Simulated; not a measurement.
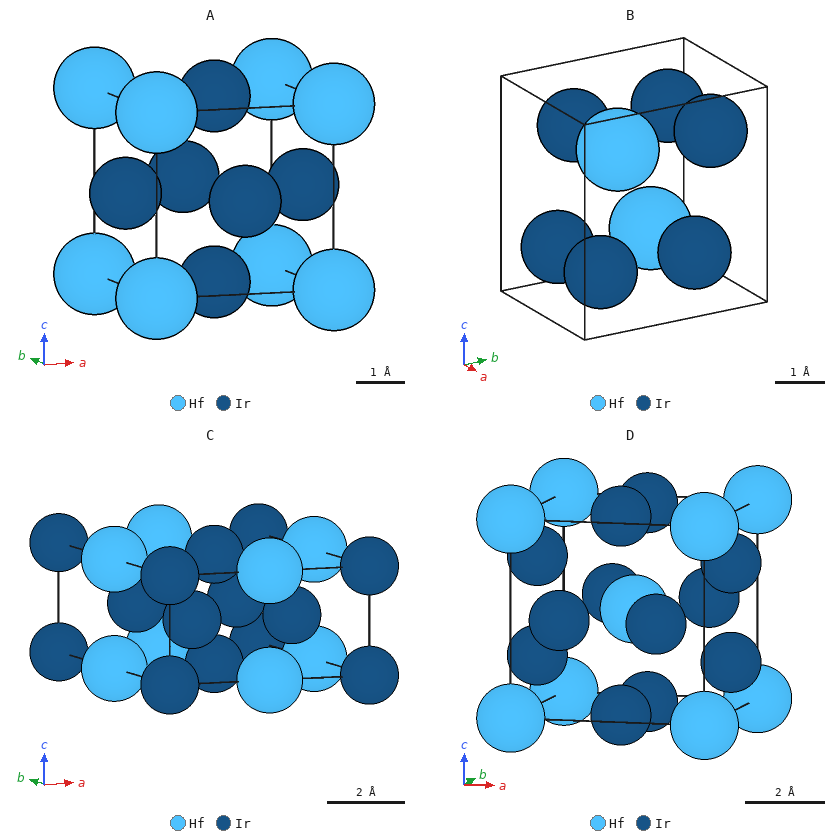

Four structures of HfIr₃, each relaxed to rest (conventional cells in solid outline, small ones repeated, each panel with its own scale). Method: DFT PBE, scalar-relativistic, plane waves, PAW, without spin polarisation.

**What are the structures shown?**

A: Cu₃Au (L1₂) type, Pm-3m; B: 8 atoms a cell on a primitive hexagonal lattice, P6_3/mmc; C: 8 atoms a cell on a base-centred orthorhombic lattice, Cmmm; D: Cr₃Si (A15) type, Pm-3n.

**Which of these is lowest in energy, and how far above it do the others lie?**

A, then B (+65 meV/atom), C (+248 meV/atom) and D (+602 meV/atom), energies at zero smearing.

**Collect the results in a table.**

| panel | structure | E − E(lowest) (meV/atom) | volume (Å³/atom) | gap (eV) |
| --- | --- | --- | --- | --- |
| A | Pm-3m | 0 | 15.6 | metal |
| B | P6_3/mmc | 65 | 15.7 | metal |
| C | Cmmm | 248 | 15.7 | metal |
| D | Pm-3n | 602 | 16.4 | metal |

Some of these may be structure types tried for this composition rather than known phases, and the most stable form need not be among them. Gaps are taken on the k-mesh or band path of each run.

Timing: 4 timed runs behind this (PBE cell relaxation; inputs of 4 to 8 atoms) needed 26 s to 6.6 min of wall time each, on one thread of various Arm Neoverse and Intel Xeon processors. Launch command: `dft run input.yaml --threads 1 --pin off --max-ram 2560MiB --backend cpu --events-out ev --progress --plain --runs-dir out`. The hosts were shared, and the program was a development build.
